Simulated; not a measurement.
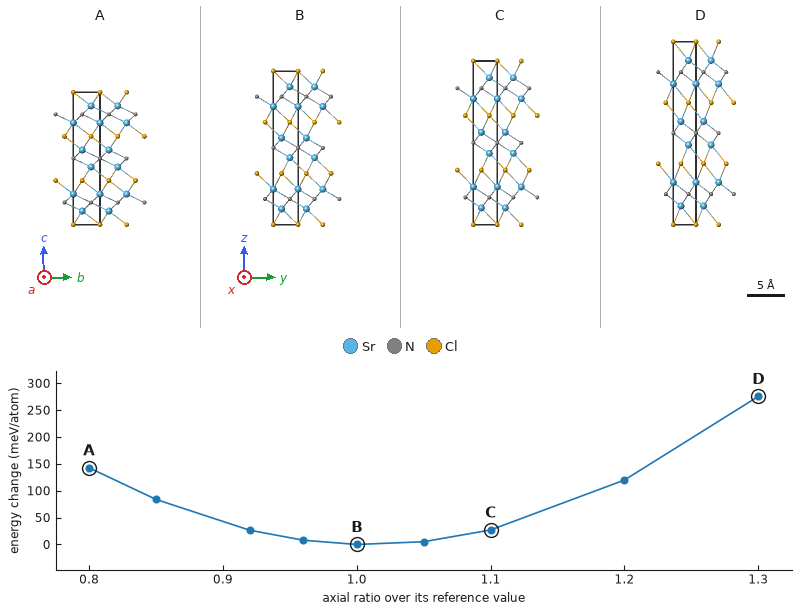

A scan of crystalline Sr2NCl (R-3m): the ratio of the cell's length along z to its lengths across, counted as 1 for the reference, is changed at fixed volume (a c/a path), with the atoms kept at their fractional coordinates. x, y and z are the Cartesian axes of the input. The lettered frames are marked on the plot. The picture is a ball-and-stick view of the conventional cell (3 times the calculation's cell), repeated 2 × 2 × 1 with one cell outlined, seen along the a axis. Lengths and directions refer to the drawn axes.

Theory: DFT PBEsol, scalar-relativistic, plane waves, PAW. (plane-wave cutoff 420 eV; k-point mesh 9 × 9 × 9; occupations gaussian; smearing width 0.05 eV; no spin polarisation). Energies (free energies at the smearing named) are counted from the cell as listed in its source, which wasn't relaxed.

Q: What does the scan show?

A: Of the computed points the lowest is at the relative ratio 1.00, 0.0 meV/atom. At the ends of the scan the energy is 142.7 meV/atom (0.80) and 275.6 meV/atom (1.30). The unrelaxed reference is under a pressure of −1.2 GPa. The distortion keeps the space group R-3m. At the relative ratio 1.30 the cell of the drawing goes a 3.889 → 3.563 Å, b 3.889 → 3.563 Å, c 20.898 → 24.892 Å.

Run times: 9 of the runs behind this (PBEsol single point; inputs of 4 atoms) took 8.9 to 9.3 s of wall time each (median 9 s), on one thread (processor not recorded). The program was a development build.
